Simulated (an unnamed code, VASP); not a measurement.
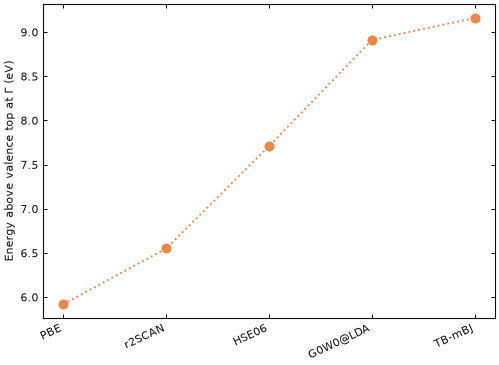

Lowest conduction level at Γ, counted from the valence-band top at Γ, by several methods on one cell of SiO2, space group I-42d, 6 atoms in the primitive cell; a = 4.955 Å, c = 7.311 Å (tetragonal axes). All runs are without spin-orbit coupling and carry no moments. The cell is at 4 GPa in PBE.

How do the methods rank at Γ?

Answer. From low to high: PBE 5.92, r2SCAN 6.55, HSE06 7.71, G0W0@LDA 8.91, TB-mBJ 9.16 eV.

| method | program | Γ (eV) |
| --- | --- | --- |
| PBE | unnamed code | 5.92 |
| r2SCAN | unnamed code | 6.55 |
| HSE06 | unnamed code | 7.71 |
| G0W0@LDA | VASP | 8.91 |
| TB-mBJ | VASP | 9.16 |

Settings. PBE: unnamed-code PAW, 13×13×13 k mesh, 420 eV cutoff, Fermi-Dirac smearing of 0.05 eV (unnamed code). r2SCAN: unnamed-code PAW, 8×8×8 k mesh, 500 eV cutoff, Fermi-Dirac smearing of 0.05 eV (unnamed code). HSE06: unnamed-code PAW, 6×6×6 k mesh, 420 eV cutoff, Fermi-Dirac smearing of 0.05 eV (unnamed code). G0W0@LDA: LDA, VASP PAW LDA potentials, release 64 (Si_GW, O_GW), 4×4×4 k mesh, 500 eV cutoff, Gaussian smearing of 0.01 eV (VASP), G0W0 with GW iterations 1, cutoff of the response function 150 eV, frequency points 50 and empty bands 374. TB-mBJ: VASP PAW PBE potentials, release 64 (Si, O), 8×8×8 k mesh, 520 eV cutoff, Gaussian smearing of 0.02 eV (VASP 6.6.1).

These are five of the 9 methods that were run on this cell. The runs come from different programs and meshes, which adds differences of its own. The usual form of SiO2 is α-quartz. r2SCAN, HSE06 and TB-mBJ: the PAW data sets were made with another functional. LDA, GGA and most meta-GGA functionals understate gaps. G0W0@LDA: the k mesh is coarse, so the values aren't converged. G0W0@LDA: bands, screening cutoff and mesh are small and nothing is extrapolated, so the quasiparticle values aren't converged. TB-mBJ: this is a model potential built to give gaps, with no total energy. The GW values are at finite bands, cutoffs and mesh, short of the basis limit.

Wall times: PBE single point in the unnamed code, 16 s on 2 threads; r2SCAN cell relaxation in the unnamed code, 42 s on 2 threads; HSE06 band structure in the unnamed code, 2.1 min on one NVIDIA H100 GPU, with 2 threads. The times give a sense of scale, and aren't a controlled comparison. The hosts were shared, so the times are rough. The unnamed code was a development build.
